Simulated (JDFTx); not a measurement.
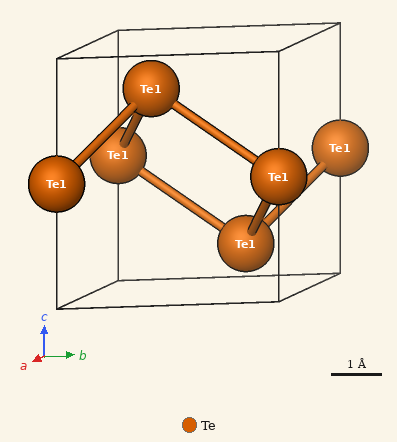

*The starting structure (ball-and-stick view of the cell 3 times as large as that of the calculation, set on its symmetry axes, seen slightly off an axis; atoms are numbered from 1 in the order of the input). An atom can appear more than once, as a periodic image.*

Near neighbours in the periodic cell (some may lie outside the picture): Te has 6 Te at 3.15 Å.

**Geometry relaxation of Te (part 1 of 2)**

System: Te (R-3m, 1 atom in the cell).
Method: Kohn-Sham DFT of a periodic cell, SCAN, SG15-PBE-1.2, no spin polarisation (JDFTx 1.7.0 (patched build)).

The structure derives from a Materials Project entry.

The program's output:
```
*************** JDFTx 1.7.0 (patched build) ***************

Input parsed successfully to the following command list (including defaults):
[... the input with its defaults ...]

---------- Setting up symmetries ----------

Found 12 point-group symmetries of the bravais lattice
Found 12 space-group symmetries with basis
Applied RMS atom displacement 0 bohrs to make symmetries exact.

---------- Initializing the Grid ----------
R =
[      4.35753     -4.35753            0  ]
[      2.51582      2.51582     -5.03164  ]
[      3.19544      3.19544      3.19544  ]
unit cell volume = 210.185
G =
[   0.720958   0.416245   0.655433  ]
[  -0.720958   0.416245   0.655433  ]
[ 5.43842e-18   -0.83249   0.655433  ]
Minimum fftbox size, Smin = [  36  36  36  ]
Chosen fftbox size, S = [  36  36  36  ]

---------- Exchange Correlation functional ----------
Initialized LibXC exchange functional 'SCAN exchange of Sun, Ruzsinszky, and Perdew'
Initialized LibXC correlation functional 'SCAN correlation of Sun, Ruzsinszky, and Perdew'

---------- Setting up pseudopotentials ----------
Width of ionic core gaussian charges (only for fluid interactions / plotting) set to 0

Reading pseudopotential file 'pseudo/Te.upf':
  'Te' pseudopotential, 'PBE' functional
  Generated using ONCVPSP code by D. R. Hamann
  16 valence electrons, 0 orbitals, 6 projectors, 602 radial grid points, with lMax = 2
  Core radius for overlap checks: 2.40 bohrs.

Initialized 1 species with 1 total atoms.

Folded 1 k-points by 4x4x4 to 64 k-points.

---------- Setting up k-points, bands, fillings ----------
Reduced to 13 k-points under symmetry.
Computing the number of bands and number of electrons
Calculating initial fillings.
nElectrons:  16.000000   nBands: 14   nStates: 13

----- Setting up reduced wavefunction bases (one per k-point) -----
average nbasis = 2539.797 , ideal nbasis = 2539.718

---------- Setting up ewald sum ----------
Optimum gaussian width for ewald sums = 2.371833 bohr.
Real space sum over 1331 unit cells with max indices [  5  5  5  ]
Reciprocal space sum over 1331 terms with max indices [  5  5  5  ]

---------- Allocating electronic variables ----------
Initializing wave functions:  (No orbitals for LCAO)  bandwidth-limited random numbers

--------- Lattice Minimization ---------

Setting the auxilliary hamiltonian equal to the subspace hamiltonian.

-------- Electronic minimization -----------
Will mix electronic and kinetic density at each iteration.
	FillingsUpdate:  mu: +1.030567409  nElectrons: 16.000000
	FillingsUpdate:  mu: -1.268851463  nElectrons: 16.000000
SCF: Cycle:  0   F: -76.159819078218078   dF: -2.465e+01   |Residual|: 5.799e+00   |deigs|: 1.975e+00
	FillingsUpdate:  mu: -0.576000733  nElectrons: 16.000000
SCF: Cycle:  1   F: -82.801048566323217   dF: -6.641e+00   |Residual|: 9.083e+00   |deigs|: 4.744e-01
	FillingsUpdate:  mu: -1.066586161  nElectrons: 16.000000
SCF: Cycle:  2   F: -73.968750553457170   dF: +8.832e+00   |Residual|: 2.074e+01   |deigs|: 7.043e-01
	FillingsUpdate:  mu: -0.400161302  nElectrons: 16.000000
SCF: Cycle:  3   F: -82.672297245495898   dF: -8.704e+00   |Residual|: 1.310e+01   |deigs|: 7.958e-01
	FillingsUpdate:  mu: -0.081931528  nElectrons: 16.000000
SCF: Cycle:  4   F: -83.627322909610371   dF: -9.550e-01   |Residual|: 1.271e+01   |deigs|: 3.280e-01
	FillingsUpdate:  mu: +0.446687397  nElectrons: 16.000000
SCF: Cycle:  5   F: -86.871917674229778   dF: -3.245e+00   |Residual|: 7.320e+00   |deigs|: 9.962e-01
	FillingsUpdate:  mu: +0.427966284  nElectrons: 16.000000
SCF: Cycle:  6   F: -86.946315818981930   dF: -7.440e-02   |Residual|: 6.211e+00   |deigs|: 2.669e-02
	FillingsUpdate:  mu: +0.397547868  nElectrons: 16.000000
SCF: Cycle:  7   F: -86.804391932300248   dF: +1.419e-01   |Residual|: 5.322e+00   |deigs|: 8.170e-02
	FillingsUpdate:  mu: +0.382016494  nElectrons: 16.000000
SCF: Cycle:  8   F: -86.996749917458658   dF: -1.924e-01   |Residual|: 4.197e+00   |deigs|: 5.419e-02
	FillingsUpdate:  mu: +0.285801004  nElectrons: 16.000000
SCF: Cycle:  9   F: -86.929407110311985   dF: +6.734e-02   |Residual|: 3.773e+00   |deigs|: 9.532e-02
	FillingsUpdate:  mu: +0.290198613  nElectrons: 16.000000
SCF: Cycle: 10   F: -86.912185428684253   dF: +1.722e-02   |Residual|: 4.756e+00   |deigs|: 2.234e-02
	FillingsUpdate:  mu: +0.363596870  nElectrons: 16.000000
SCF: Cycle: 11   F: -87.025673302694443   dF: -1.135e-01   |Residual|: 6.188e-01   |deigs|: 8.483e-02
	FillingsUpdate:  mu: +0.408907819  nElectrons: 16.000000
SCF: Cycle: 12   F: -87.006808493667265   dF: +1.886e-02   |Residual|: 2.665e+00   |deigs|: 5.536e-02
	FillingsUpdate:  mu: +0.364766781  nElectrons: 16.000000
SCF: Cycle: 13   F: -87.027202454774994   dF: -2.039e-02   |Residual|: 2.422e-01   |deigs|: 4.888e-02
	FillingsUpdate:  mu: +0.361682080  nElectrons: 16.000000
SCF: Cycle: 14   F: -87.027600976202379   dF: -3.985e-04   |Residual|: 1.459e-01   |deigs|: 3.519e-03
	FillingsUpdate:  mu: +0.361493560  nElectrons: 16.000000
SCF: Cycle: 15   F: -87.027732719235928   dF: -1.317e-04   |Residual|: 7.538e-02   |deigs|: 1.420e-03
	FillingsUpdate:  mu: +0.361428686  nElectrons: 16.000000
SCF: Cycle: 16   F: -87.027762962156288   dF: -3.024e-05   |Residual|: 5.141e-02   |deigs|: 9.346e-04
	FillingsUpdate:  mu: +0.361480207  nElectrons: 16.000000
SCF: Cycle: 17   F: -87.027767559757905   dF: -4.598e-06   |Residual|: 3.301e-02   |deigs|: 1.167e-04
	FillingsUpdate:  mu: +0.361509505  nElectrons: 16.000000
SCF: Cycle: 18   F: -87.027769943379056   dF: -2.384e-06   |Residual|: 1.615e-02   |deigs|: 2.878e-04
	FillingsUpdate:  mu: +0.361482986  nElectrons: 16.000000
SCF: Cycle: 19   F: -87.027768738554883   dF: +1.205e-06   |Residual|: 2.933e-02   |deigs|: 8.316e-04
	FillingsUpdate:  mu: +0.361683810  nElectrons: 16.000000
SCF: Cycle: 20   F: -87.027772237310003   dF: -3.499e-06   |Residual|: 5.261e-03   |deigs|: 2.666e-04
	FillingsUpdate:  mu: +0.361654710  nElectrons: 16.000000
SCF: Cycle: 21   F: -87.027772642904452   dF: -4.056e-07   |Residual|: 7.903e-04   |deigs|: 1.539e-04
	FillingsUpdate:  mu: +0.361599255  nElectrons: 16.000000
SCF: Cycle: 22   F: -87.027772714837852   dF: -7.193e-08   |Residual|: 5.895e-04   |deigs|: 9.278e-05
	FillingsUpdate:  mu: +0.361594511  nElectrons: 16.000000
SCF: Cycle: 23   F: -87.027772725132394   dF: -1.029e-08   |Residual|: 8.747e-05   |deigs|: 2.045e-05
	FillingsUpdate:  mu: +0.361590930  nElectrons: 16.000000
SCF: Cycle: 24   F: -87.027772727843669   dF: -2.711e-09   |Residual|: 1.864e-05   |deigs|: 8.009e-06
	FillingsUpdate:  mu: +0.361591097  nElectrons: 16.000000
SCF: Cycle: 25   F: -87.027772728273376   dF: -4.297e-10   |Residual|: 8.054e-06   |deigs|: 4.910e-06
	FillingsUpdate:  mu: +0.361591864  nElectrons: 16.000000
SCF: Cycle: 26   F: -87.027772728411747   dF: -1.384e-10   |Residual|: 3.919e-06   |deigs|: 4.660e-06
SCF: Converged (|Delta E|<1.000000e-09 for 2 iters).

Setting wave functions to eigenvectors of Hamiltonian
# Lattice vectors:
R =
[      4.35753     -4.35753            0  ]
[      2.51582      2.51582     -5.03164  ]
[      3.19544      3.19544      3.19544  ]
unit cell volume = 210.185

# Strain tensor in Cartesian coordinates:
[            0            0            0  ]
[            0            0            0  ]
[            0            0            0  ]

# Stress tensor in Cartesian coordinates [Eh/a0^3]:
[  7.49862e-05            0            0  ]
[            0  7.49862e-05            0  ]
[            0            0  1.54603e-05  ]

# Ionic positions in lattice coordinates:
ion Te   0.500000000000000   0.500000000000000   0.500000000000000 1

# Forces in Cartesian coordinates:
force Te  -0.000000000000000   0.000000000000000  -0.000000000000000 1

# Energy components:
   Eewald =      -61.1361364012424175
       EH =       20.5269204833083805
     Eloc =      -59.9198350646420792
      Enl =      -21.4557757962033904
      Exc =       -8.8847916994896448
       KE =       43.8422895125812033
-------------------------------------
     Etot =      -87.0273289656879570
       TS =        0.0004437627237898
-------------------------------------
        F =      -87.0277727284117475

LatticeMinimize: Iter:   0  F: -87.027772728411747  |grad|_K:  3.788e-03

-------- Electronic minimization -----------
Will mix electronic and kinetic density at each iteration.
	FillingsUpdate:  mu: +0.361591864  nElectrons: 16.000000
	FillingsUpdate:  mu: +0.362512135  nElectrons: 16.000000
SCF: Cycle:  0   F: -87.027783152923291   dF: -2.057e-05   |Residual|: 1.834e-02   |deigs|: 1.026e-05
	FillingsUpdate:  mu: +0.362368129  nElectrons: 16.000000
SCF: Cycle:  1   F: -87.027785849670877   dF: -2.697e-06   |Residual|: 9.171e-03   |deigs|: 5.426e-04
	FillingsUpdate:  mu: +0.362235917  nElectrons: 16.000000
SCF: Cycle:  2   F: -87.027786722820508   dF: -8.731e-07   |Residual|: 1.573e-03   |deigs|: 4.915e-04
	FillingsUpdate:  mu: +0.362265320  nElectrons: 16.000000
SCF: Cycle:  3   F: -87.027786834274650   dF: -1.115e-07   |Residual|: 1.282e-03   |deigs|: 1.588e-04
	FillingsUpdate:  mu: +0.362237173  nElectrons: 16.000000
SCF: Cycle:  4   F: -87.027786881963820   dF: -4.769e-08   |Residual|: 1.556e-04   |deigs|: 6.793e-05
	FillingsUpdate:  mu: +0.362232393  nElectrons: 16.000000
SCF: Cycle:  5   F: -87.027786892090205   dF: -1.013e-08   |Residual|: 6.825e-05   |deigs|: 4.411e-06
	FillingsUpdate:  mu: +0.362230144  nElectrons: 16.000000
SCF: Cycle:  6   F: -87.027786895022459   dF: -2.932e-09   |Residual|: 2.583e-05   |deigs|: 6.520e-06
	FillingsUpdate:  mu: +0.362229792  nElectrons: 16.000000
SCF: Cycle:  7   F: -87.027786895373112   dF: -3.507e-10   |Residual|: 7.868e-06   |deigs|: 2.964e-06
	FillingsUpdate:  mu: +0.362228701  nElectrons: 16.000000
SCF: Cycle:  8   F: -87.027786895552637   dF: -1.795e-10   |Residual|: 2.198e-06   |deigs|: 5.522e-06
SCF: Converged (|Delta E|<1.000000e-09 for 2 iters).

Setting wave functions to eigenvectors of Hamiltonian
LatticeMinimize: 	Wolfe criterion not satisfied: alpha: 1  (E-E0)/|gdotd0|: -0.987084  gdotd/gdotd0: 0.974295 (taking cubic step)

-------- Electronic minimization -----------
Will mix electronic and kinetic density at each iteration.
	FillingsUpdate:  mu: +0.362228701  nElectrons: 16.000000
	FillingsUpdate:  mu: +0.364071227  nElectrons: 16.000000
SCF: Cycle:  0   F: -87.027799245937004   dF: -8.242e-05   |Residual|: 3.685e-02   |deigs|: 7.400e-06
	FillingsUpdate:  mu: +0.363781565  nElectrons: 16.000000
SCF: Cycle:  1   F: -87.027809964853901   dF: -1.072e-05   |Residual|: 1.834e-02   |deigs|: 1.087e-03
	FillingsUpdate:  mu: +0.363515725  nElectrons: 16.000000
SCF: Cycle:  2   F: -87.027813486842007   dF: -3.522e-06   |Residual|: 3.130e-03   |deigs|: 9.770e-04
	FillingsUpdate:  mu: +0.363576013  nElectrons: 16.000000
SCF: Cycle:  3   F: -87.027813923104489   dF: -4.363e-07   |Residual|: 2.640e-03   |deigs|: 3.194e-04
	FillingsUpdate:  mu: +0.363519129  nElectrons: 16.000000
SCF: Cycle:  4   F: -87.027814113897051   dF: -1.908e-07   |Residual|: 3.166e-04   |deigs|: 1.404e-04
	FillingsUpdate:  mu: +0.363509769  nElectrons: 16.000000
SCF: Cycle:  5   F: -87.027814152949958   dF: -3.905e-08   |Residual|: 1.559e-04   |deigs|: 7.371e-06
	FillingsUpdate:  mu: +0.363505711  nElectrons: 16.000000
SCF: Cycle:  6   F: -87.027814164839143   dF: -1.189e-08   |Residual|: 4.915e-05   |deigs|: 1.438e-05
	FillingsUpdate:  mu: +0.363505185  nElectrons: 16.000000
SCF: Cycle:  7   F: -87.027814166107973   dF: -1.269e-09   |Residual|: 1.671e-05   |deigs|: 4.890e-06
	FillingsUpdate:  mu: +0.363503022  nElectrons: 16.000000
SCF: Cycle:  8   F: -87.027814166857354   dF: -7.494e-10   |Residual|: 4.314e-06   |deigs|: 3.074e-06
	FillingsUpdate:  mu: +0.363502889  nElectrons: 16.000000
SCF: Cycle:  9   F: -87.027814166902090   dF: -4.474e-11   |Residual|: 2.886e-06   |deigs|: 5.377e-07
SCF: Converged (|Delta E|<1.000000e-09 for 2 iters).

Setting wave functions to eigenvectors of Hamiltonian
LatticeMinimize: 	Wolfe criterion not satisfied: alpha: 3  (E-E0)/|gdotd0|: -2.88719  gdotd/gdotd0: 0.924596 (taking cubic step)

-------- Electronic minimization -----------
Will mix electronic and kinetic density at each iteration.
	FillingsUpdate:  mu: +0.363502889  nElectrons: 16.000000
	FillingsUpdate:  mu: +0.367203297  nElectrons: 16.000000
SCF: Cycle:  0   F: -87.027804643938225   dF: -3.302e-04   |Residual|: 7.386e-02   |deigs|: 2.533e-05
	FillingsUpdate:  mu: +0.366616854  nElectrons: 16.000000
SCF: Cycle:  1   F: -87.027847696492103   dF: -4.305e-05   |Residual|: 3.671e-02   |deigs|: 2.173e-03
	FillingsUpdate:  mu: +0.366077942  nElectrons: 16.000000
SCF: Cycle:  2   F: -87.027861933966562   dF: -1.424e-05   |Residual|: 6.327e-03   |deigs|: 1.948e-03
	FillingsUpdate:  mu: +0.366204059  nElectrons: 16.000000
SCF: Cycle:  3   F: -87.027863533213434   dF: -1.599e-06   |Residual|: 5.314e-03   |deigs|: 6.342e-04
	FillingsUpdate:  mu: +0.366091239  nElectrons: 16.000000
SCF: Cycle:  4   F: -87.027864269219847   dF: -7.360e-07   |Residual|: 6.329e-04   |deigs|: 2.817e-04
	FillingsUpdate:  mu: +0.366077308  nElectrons: 16.000000
SCF: Cycle:  5   F: -87.027864412517417   dF: -1.433e-07   |Residual|: 2.242e-04   |deigs|: 1.092e-05
	FillingsUpdate:  mu: +0.366069425  nElectrons: 16.000000
SCF: Cycle:  6   F: -87.027864454789906   dF: -4.227e-08   |Residual|: 1.021e-04   |deigs|: 2.248e-05
	FillingsUpdate:  mu: +0.366068237  nElectrons: 16.000000
SCF: Cycle:  7   F: -87.027864459853774   dF: -5.064e-09   |Residual|: 3.082e-05   |deigs|: 9.954e-06
	FillingsUpdate:  mu: +0.366064530  nElectrons: 16.000000
SCF: Cycle:  8   F: -87.027864462354742   dF: -2.501e-09   |Residual|: 9.243e-06   |deigs|: 5.296e-06
	FillingsUpdate:  mu: +0.366064182  nElectrons: 16.000000
SCF: Cycle:  9   F: -87.027864462557204   dF: -2.025e-10   |Residual|: 5.324e-06   |deigs|: 4.994e-07
	FillingsUpdate:  mu: +0.366063466  nElectrons: 16.000000
SCF: Cycle: 10   F: -87.027864462651436   dF: -9.423e-11   |Residual|: 3.914e-06   |deigs|: 6.905e-07
SCF: Converged (|Delta E|<1.000000e-09 for 2 iters).

Setting wave functions to eigenvectors of Hamiltonian
# Lattice vectors:
R =
[      4.34394     -4.34394            0  ]
[      2.50798      2.50798     -5.01595  ]
[      3.19338      3.19338      3.19338  ]
unit cell volume = 208.742

# Strain tensor in Cartesian coordinates:
[  -0.00311812            0            0  ]
[            0  -0.00311812            0  ]
[            0            0 -0.000643335  ]

# Stress tensor in Cartesian coordinates [Eh/a0^3]:
[  6.34102e-05            0            0  ]
[            0  6.34102e-05            0  ]
[            0            0  2.81072e-06  ]

# Ionic positions in lattice coordinates:
ion Te   0.500000000000000   0.500000000000000   0.500000000000000 1

# Forces in Cartesian coordinates:
force Te   0.000000000000000  -0.000000000000000   0.000000000000000 1

# Energy components:
   Eewald =      -61.2742587054432732
       EH =       20.4510102096471869
     Eloc =      -59.7083807226251722
      Enl =      -21.4552709606153265
      Exc =       -8.8871193636503829
       KE =       43.8465967469374860
-------------------------------------
     Etot =      -87.0274227957494872
       TS =        0.0004416669019506
-------------------------------------
        F =      -87.0278644626514364

LatticeMinimize: Iter:   1  F: -87.027864462651436  |grad|_K:  3.150e-03  alpha:  7.000e+00  linmin: -9.936e-01

-------- Electronic minimization -----------
Will mix electronic and kinetic density at each iteration.
	FillingsUpdate:  mu: +0.366063466  nElectrons: 16.000000
	FillingsUpdate:  mu: +0.388944220  nElectrons: 16.000000
SCF: Cycle:  0   F: -87.025983907566030   dF: -1.487e-02   |Residual|: 4.439e-01   |deigs|: 1.080e-03
	FillingsUpdate:  mu: +0.384968088  nElectrons: 16.000000
SCF: Cycle:  1   F: -87.027530536652236   dF: -1.547e-03   |Residual|: 2.191e-01   |deigs|: 1.270e-02
	FillingsUpdate:  mu: +0.381380604  nElectrons: 16.000000
[... 8 further cycles ...]
SCF: Cycle: 10   F: -87.028072461139800   dF: -5.148e-10   |Residual|: 7.202e-06   |deigs|: 1.341e-06
	FillingsUpdate:  mu: +0.381757651  nElectrons: 16.000000
SCF: Cycle: 11   F: -87.028072461265168   dF: -1.254e-10   |Residual|: 1.838e-06   |deigs|: 5.880e-07
SCF: Converged (|Delta E|<1.000000e-09 for 2 iters).

Setting wave functions to eigenvectors of Hamiltonian
# Lattice vectors:
R =
[      4.29405     -4.29405            0  ]
[      2.47917      2.47917     -4.95834  ]
[      3.19266      3.19266      3.19266  ]
unit cell volume = 203.928
```

The command was `jdftx -c 1 -i Te.in -o Te.out`.
